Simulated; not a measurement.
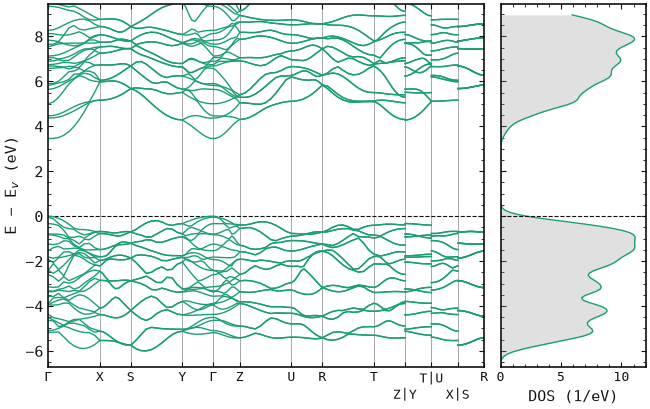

Band structure and density of states. Energies are counted from the top of the valence band. The DOS curve is built from the levels of the k mesh with Gaussians 0.55 eV wide, which also blur the band edges; ripples of that width can come from the mesh.

What lattice type does the k path imply?

A primitive orthorhombic lattice: the path Γ–X–S–Y–Γ–Z–U–R–T–Z|Y–T|U–X|S–R runs through the special points of its Brillouin zone.

Structure: HfO₂, space group Pnma, 12 atoms in the cell; a = 5.56 Å, b = 3.33 Å, c = 6.50 Å, α = 90.00°, β = 90.00°, γ = 90.00°.

Method: PBE, built-in PAW, no spin polarisation, no spin-orbit coupling, 5×8×4 k mesh, 420 eV cutoff, Fermi-Dirac smearing of 0.05 eV.

Metal, semiconductor or insulator, and what is the gap?

The material is gapped. The gap along this path is 3.46 eV and direct: both edges lie at Γ.

How much do the top valence band and the lowest conduction band disperse along the path?

The top valence band spans 0.8 eV and the lowest conduction band 2.4 eV.

How many bands meet at the valence-band top?

The top valence level at Γ is a single band, not degenerate (spin aside). The next level lies only 0.05 eV lower.

What are the direct gaps at Z, Y and T?

The direct gaps are 4.70 eV at Z, 4.61 eV at Y and 5.50 eV at T.

Spin-orbit coupling is left out, which matters for Hf. LDA, GGA and most meta-GGA functionals understate gaps. The cell is at 3 GPa in this functional. The usual form of HfO2 is monoclinic. In reduced coordinates of the cell that was run, X is (0, −0.5, 0), S is (−0.5, −0.5, 0), Y is (−0.5, 0, 0), Z is (0, 0, −0.5), U is (0, −0.5, −0.5), R is (−0.5, −0.5, −0.5) and T is (−0.5, 0, −0.5).

The PBE band structure behind this (12 atoms in its input) took 31 s of wall time on 4 threads of Intel Xeon at 2.7 GHz, with a peak memory of 1.3 GiB. Command: `dft run input.yaml --threads 4 --pin off --max-ram 11264MiB --backend cpu --events-out ev --progress --plain --runs-dir out`. The host was shared, and the program was a development build.
